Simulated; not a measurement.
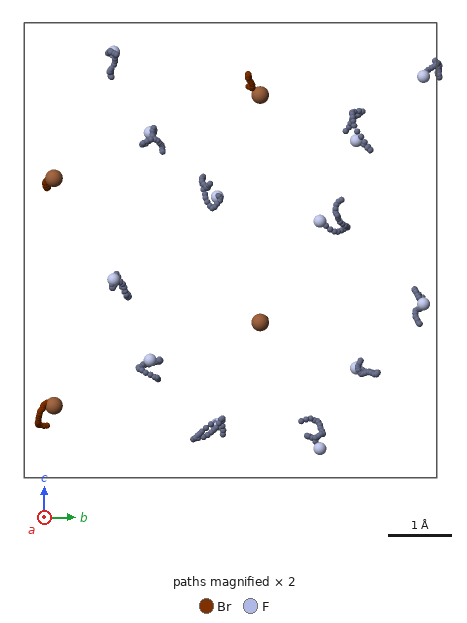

Molecular dynamics of a 16-atom cell of BrF$_{3}$ (set up in Cmc2_1), 98 fs long. Dots mark each atom's position at evenly spaced times, in the colour of its element; spheres stand at the starting positions. The excursions are magnified 2 times. Seen along the a axis in the simulation cell.

Theory: DFT PBE+D3(BJ), scalar-relativistic, plane waves, PAW. Settings: plane-wave cutoff 420 eV; k-point mesh 2 × 2 × 2; Fermi-Dirac smearing 0.0388 eV; volume 1.01 times that of the reference cell; Langevin thermostat (NVT); set temperature 450 K; time step 2 fs; friction 0.05 per fs.

Question: What do the traces tell about the motion?

Answer: Root-mean-square distances from the starting positions over the second half, with the common drift of all atoms taken out: F 0.20 Å, Br 0.16 Å. The heavy atoms stay within a fraction of a molecule's size of their starting places; so short a run doesn't tell a liquid from a solid. Over the second half the temperature averages 456 K (spread ±73 K). The potential energy in the second half lies on average 14.6 meV per atom above the first frame. The mean pressure there is 1.9 GPa.

Cost: 2.7 min on 4 threads of Arm Neoverse N1, with other jobs on the host, peak memory 0.63 GiB.
